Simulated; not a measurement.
# TlNiF₃: what the fields show

Input

```
crystal:
  lattice:
    - [4.0873575233, 0.0, 0.0]
    - [0.0, 4.0873575233, 0.0]
    - [0.0, 0.0, 4.0873575233]
  atoms:
    - { symbol: Tl, position: [0.492325, 0.500606, 0.507338] }
    - { symbol: Ni, position: [0.000721, -0.006716, -0.001228], spin: 1.0 }
    - { symbol: F, position: [0.005524, 0.006662, 0.496259] }
    - { symbol: F, position: [-0.002357, 0.493549, 0.002922] }
    - { symbol: F, position: [0.500346, -0.004407, 0.006963] }
hamiltonian:
  xc: pbesol
  pseudopotentials: { kind: paw }
magnetization:
  spin_polarized: true
kpoints:
  mp_grid: { grid: [7, 7, 7] }
scf:
  occupations: { method: fermi_dirac, width: 0.05 }
output:
  forces: true
  stress: true
  eigenvalues: true
  write_density: true
  write_potential: true
  elf: true
  volumetric_format: npy
```

Run with:

```sh
dft run input.yaml --threads 2 --pin off --max-ram 5632MiB --backend cpu --events-out ev --progress --plain --runs-dir out
```

Below, planes, directions and counts refer to the conventional cell (a = 4.09 Å, b = 4.09 Å, c = 4.09 Å, α = 90.00°, β = 90.00°, γ = 90.00°).

Space group P1; a structure from a database of computed crystals, not necessarily the ambient phase; changed on purpose from its base cell (atoms moved at random by about 0.05 A); spin-polarised.

The calculation used an electronic-structure code, Kohn-Sham DFT of a periodic cell, PBEsol, built-in PAW.

In a PAW calculation such maps are meaningful between the atoms, not at the nuclei.

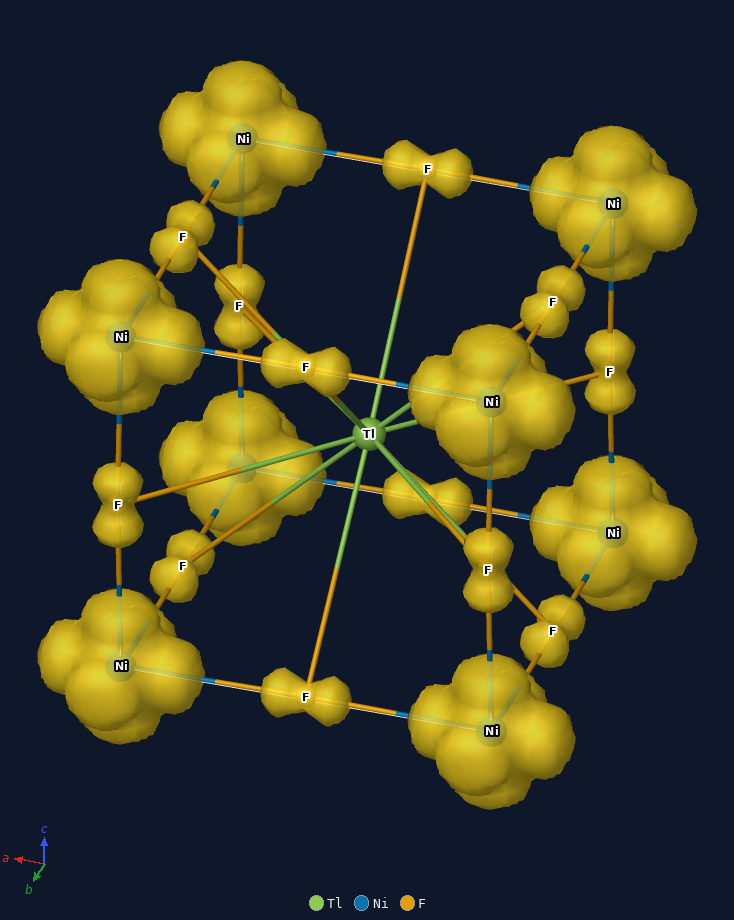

Figure 1. Isosurfaces of the magnetisation density (up minus down) at +0.15 (yellow) and −0.15 e/Å³ (cyan), seen at an oblique angle. Sticks mark near contacts.

Question: Which atoms carry the moments, and with what signs?

Answer: The spin density sits on Ni: +1.7 μB in one cell of 5 atoms, with smaller moments on F (up to +0.08 μB): parallel moments, as they must be, since the calculation's own cell holds one magnetic site. The cell of the calculation (5 atoms) carries 2.0 μB of net spin moment. Only one sign reaches the isovalue.

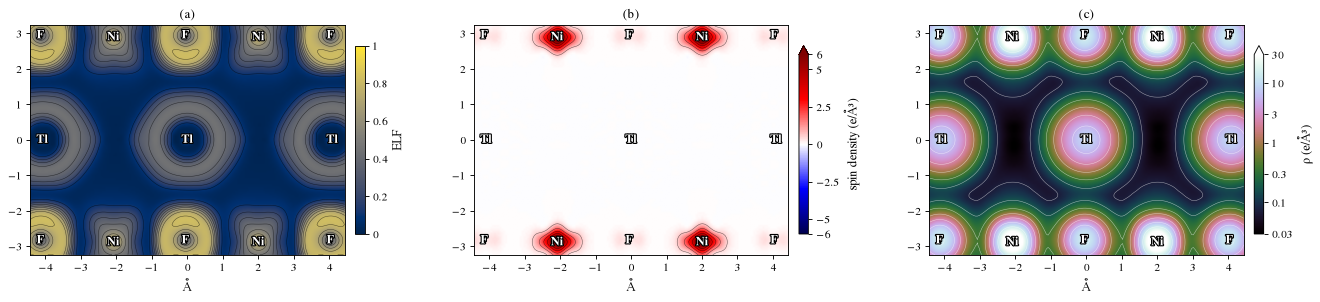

Figure 2. (a) electron localisation function; (b) magnetisation density (up minus down); (c) valence charge density (pseudo) on the (11̄0) plane of the conventional cell.

Question: Describe what can be read from this map.

Answer: Atoms in the plane: Tl, Ni and F. Ni–F (2.03 Å): ρ is about 0.43 e/Å³ halfway; the ELF peaks at about 0.80 in the valence shell of F, 0.6 Å from its nucleus, and is about 0.10 at the midpoint: no shared electron pair shows on this line. Tl–F (2.83 Å): the density is about 0.15 e/Å³ at the midpoint; the ELF is about 0.10 at the midpoint (no localised pair shows between them). Tl–F (2.95 Å): ρ is about 0.12 e/Å³ halfway, with its minimum of 0.11 e/Å³ about 1.6 Å from Tl; the ELF is about 0.10 at the midpoint (no shared electron pair shows on this line). Between the atoms the lowest density in this plane is 0.03 e/Å³. The features right at Ni lie inside the PAW spheres, where the map follows smoothed inner orbitals and isn't to be read closely.

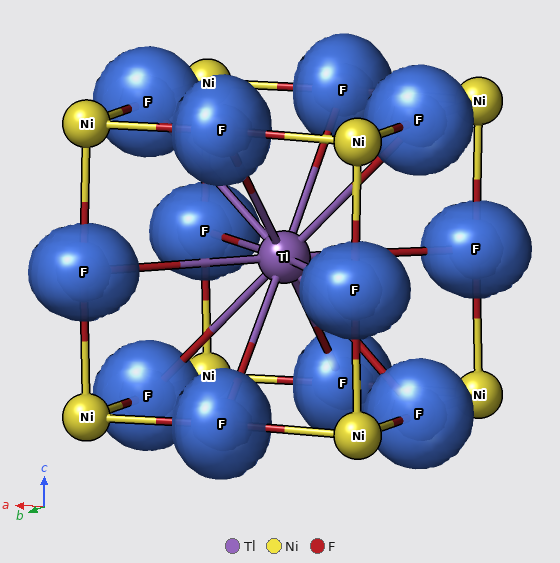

Figure 3. Isosurface of the ELF at 0.75 (blue), seen at an oblique angle. Only the valence region is drawn (cores and ρ < 0.01 e/Å³ removed). Sticks mark near contacts.

Question: Where are the electrons localised?

Answer: At this value the surface marks out three regions wrapped around F (the valence shell of each), counted in one cell of 5 atoms. Any copies at cell faces, edges or corners count once.

Question: Does the calculation give a band gap?

Answer: It is gapped, with a Kohn–Sham gap of 0.43 eV on the k-point mesh (the band edges may lie off the mesh, which would make the gap smaller).
